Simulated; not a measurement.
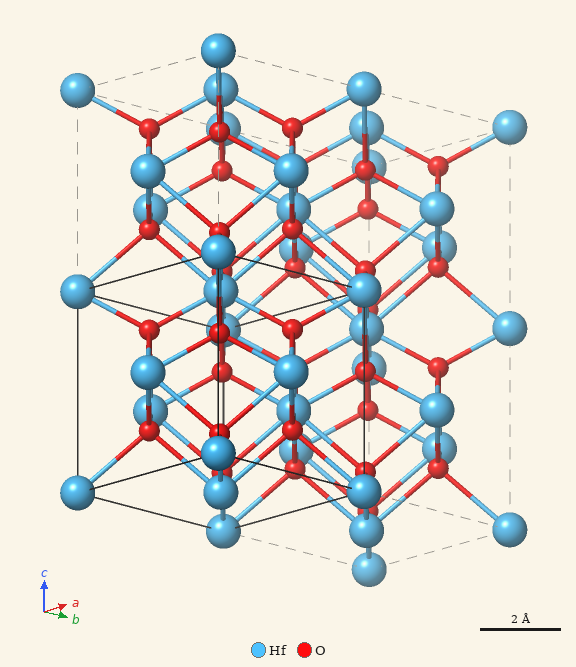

This ball-and-stick model is shown from a general direction. 1×2×2 cells are drawn; the solid outline is the drawn cell (a repeat of the simulation cell). Cell: a = 5.097 Å, b = 5.097 Å, c = 5.264 Å, α = 90.00°, β = 90.00°, γ = 90.00°.

Explain the picture.

- The solid is HfO2.
- Strictly the space group is Pmn2_1 (No. 31, within 0.01 Å). It is a distorted form of a face-centred cubic structure, space group Fm-3m (No. 225) within 0.60 Å: fluorite (CaF₂ type).
- Atoms per cell: 12 (4 Hf, 8 O).
- Each Hf atom is coordinated by eight O in a distorted cubic arrangement at about 2.1 to 2.4 Å. The coordination shell of O holds four Hf in a distorted tetrahedral arrangement at about 2.1 to 2.4 Å. Some metal-metal contacts may not be counted.
- The bonds build a three-dimensional framework.

The cell started as a structure listed in the Materials Project. The cell was then strained or its atoms displaced on purpose. The atoms were relaxed in a fixed cell with DFT PBE, scalar-relativistic, plane waves, PAW.

Timing: the PBE relaxation behind this (6 atoms in its input) took 5.2 min of wall time on one thread of virtual AMD Turin (Zen 5), with a peak memory of 0.5 GiB. Command: `dft run input.yaml --threads 1 --pin off --max-ram 2560MiB --backend cpu --events-out ev --progress --plain --runs-dir out`. The host was shared, and the program was a development build.
